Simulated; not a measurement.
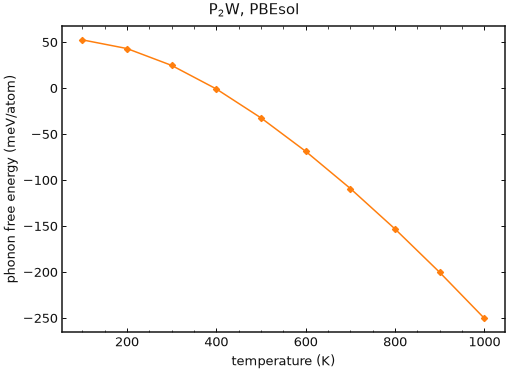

The plot gives the computed phonon free energy against temperature for P₂W, space group Cmc2_1 (No. 36).

Starting cell:
```
P W
1.0
     1.57463   -5.57032    0.00000
     1.57463    5.57032    0.00000
     0.00000    0.00000    4.94987
P W
4 2
Cartesian
  1.5746 -0.7813 1.8944
  1.5746 0.7813 4.3694
  1.5746 -2.2625 3.4683
  1.5746 2.2625 0.9933
  1.5746 -4.5308 2.4729
  1.5746 4.5308 -0.0020
```

How it was computed, with an electronic-structure code: plane-wave density functional theory, PAW datasets, Gaussian smearing 0.15 eV: harmonic lattice thermodynamics at fixed volume from displacements in the supercell given; kB is Boltzmann's constant. Level: PBEsol, no spin polarisation.

PAW set soft_2; wave cutoff 420 eV; symmetry use detected; k mesh of unit cell 12×12×8; supercell (2, 2, 2).

From this curve and the settings, what does the calculation give for the phonon entropy and phonon heat capacity at the same points?

The phonon entropy rises from 0.542 kB/atom at temperature 100 K to 5.957 kB/atom at 1000 K. The phonon heat capacity rises from 1.062 kB/atom at temperature 100 K to 2.949 kB/atom at 1000 K.

| temperature (K) | phonon entropy (kB/atom) | phonon heat capacity (kB/atom) |
| --- | --- | --- |
| 100 | 0.542 | 1.062 |
| 200 | 1.641 | 2.090 |
| 300 | 2.582 | 2.517 |
| 400 | 3.336 | 2.709 |
| 500 | 3.952 | 2.807 |
| 600 | 4.469 | 2.863 |
| 700 | 4.913 | 2.898 |
| 800 | 5.302 | 2.922 |
| 900 | 5.647 | 2.938 |
| 1000 | 5.957 | 2.949 |

Caveats: a metal or a gap under 0.1 eV, low and unstable modes depend on mesh and smearing.

Time and hardware: the PBEsol phonon run behind this took 34 min on 4 threads of Intel Xeon 6975P-C (Granite Rapids), with a peak memory of 6.1 GiB. The command was `dft run input.yaml --threads 4 --pin off --max-ram 7168MiB --backend cpu --events-out ev --progress --plain --runs-dir out`. The host was shared with other jobs. The program was a development build.
